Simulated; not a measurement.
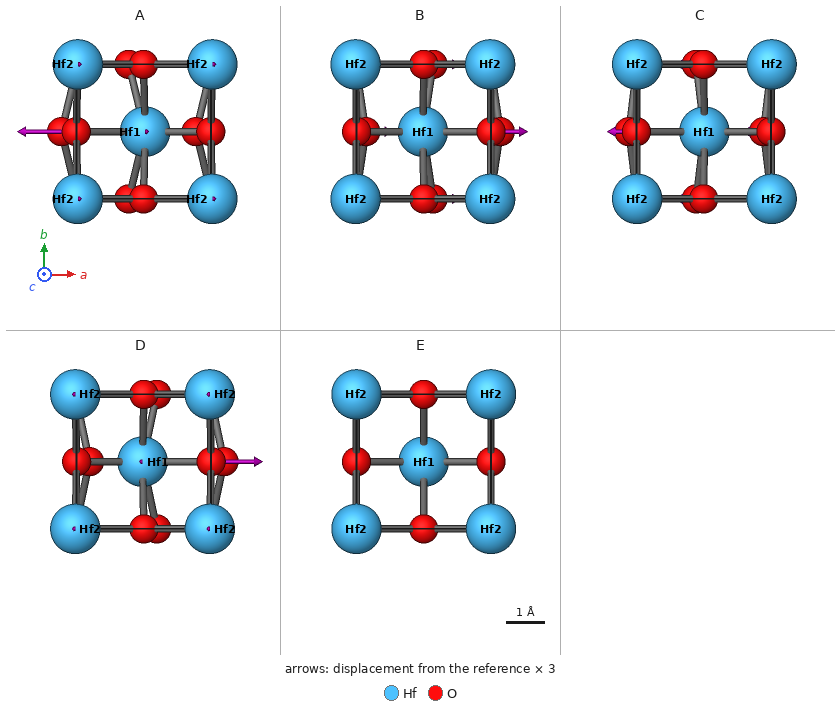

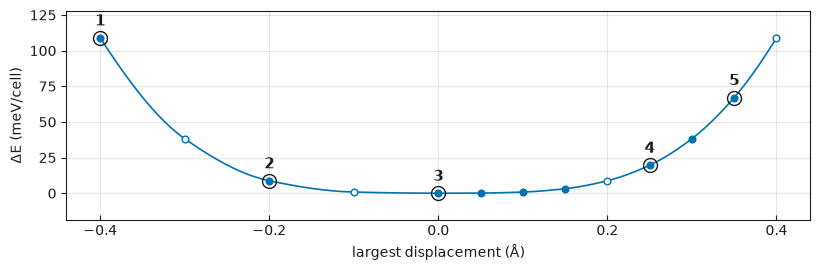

A scan of solid HfO₂ (P4_2/nmc): a normal mode at the zone centre (one arbitrary combination within a set of 2 degenerate modes) is frozen in with the cell fixed, the amplitude being the largest displacement of an atom. The frames are shuffled; the numbered points of the plot belong to them. Hollow markers are points alike by symmetry, not computed again. A ball-and-stick model of the cell of the calculation, seen along the c axis. Purple arrows: displacements from the reference.

All numbers below come from DFT PBE, scalar-relativistic, plane waves, PAW. Set-up: plane-wave cutoff 420 eV; k-point mesh 6 × 6 × 4; occupations gaussian; smearing width 0.05 eV; no spin polarisation. Energies (free energies at the smearing named) are counted from the relaxed crystal.

### Match the frames to the points.

Point 1 is frame A (the amplitude −0.40 Å, 108.9 meV/cell); 2 is frame C (the amplitude −0.20 Å, 8.7 meV/cell); 3 is frame E (the amplitude 0.00 Å, 0.0 meV/cell); 4 is frame B (the amplitude 0.25 Å, 19.6 meV/cell); 5 is frame D (the amplitude 0.35 Å, 67.1 meV/cell). The harmonic wavenumber of the mode is 23 cm⁻¹, a stable vibration. The lowest computed point lies at the amplitude 0.00 Å (0.0 meV/cell). At the ends of the scan the energy is 108.9 meV/cell (−0.40 Å) and 108.9 meV/cell (0.40 Å). The well is symmetric. At the highest point the shortest interatomic distance is 2.03 Å, against 2.07 Å in the reference.

Wall-clock times, where recorded: PBE single point (9 runs, 6 atoms), 4.3 to 9 s each on 1 to 2 threads; PBE phonon run, 37 s on 2 threads. They ran on Arm Neoverse V2. Launch command of the longest: `dft run input.yaml --threads 2 --pin off --max-ram 5120MiB --backend cpu --events-out ev --progress --plain --runs-dir out`. Each time covers all that its run computed. The hosts were shared with other jobs. The program was a development build.
